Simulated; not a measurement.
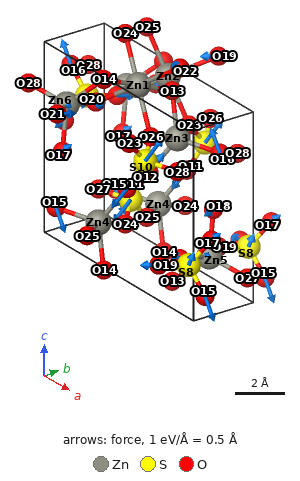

Starting geometry of solid Zn$_{3}$S$_{2}$O$_{9}$ (set up in P2_1/m) with the computed forces as blue arrows. Style: ball-and-stick. Shown: the cell of the calculation (origin shifted), slightly off an axis.

Computed with an electronic-structure code, DFT, PBE, plane-wave PAW, default files, scalar-relativistic. Settings: plane-wave cutoff 420 eV; k-point mesh 4 × 4 × 3; occupations fermi dirac; smearing width 0.02 eV; no spin polarisation; atoms relaxed in a fixed cell; force threshold 0.02 eV/Å; at most 60 steps.

What follows when this structure is relaxed?

Answer. It isn't relaxed: the largest force vector, on S atoms, is 2.54 eV/Å. The final displacements have little in common with the starting forces (cosine between the two patterns −0.03). After 17 accepted moves (23 points after the start) the energy has fallen by 18.4 meV per atom. The largest force component goes from 2.5 to 0.01 eV/Å. The line search rejected the trial steps at points 5, 12, 14 of the run, counted from 0. 3 steps only repeated the SCF at the same geometry. The forces were under the threshold at step 9, but the run went on from there. The largest moves, 0.65 Å, are those of O atoms. By element the largest moves are O 0.65 Å, Zn 0.29 Å, S 0.10 Å. The cell doesn't change. Some distances before and after: O–Zn 1.864 → 1.942 Å, O–S 1.426 → 1.486 Å, O–Zn 2.223 → 2.269 Å, O–S 1.462 → 1.497 Å. Among the angles between lasting bonds that change: Zn–O–S 173.5° → 135.7°, Zn–O–S 169.2° → 133.2°, O–Zn–O 110.4° → 123.4°. The space group stays P2_1/m (No. 11). The run took 16 min on 1 thread of Intel(R) Xeon(R) Platinum 8488C (Sapphire Rapids), on a shared host, peak memory 1.2 GiB.
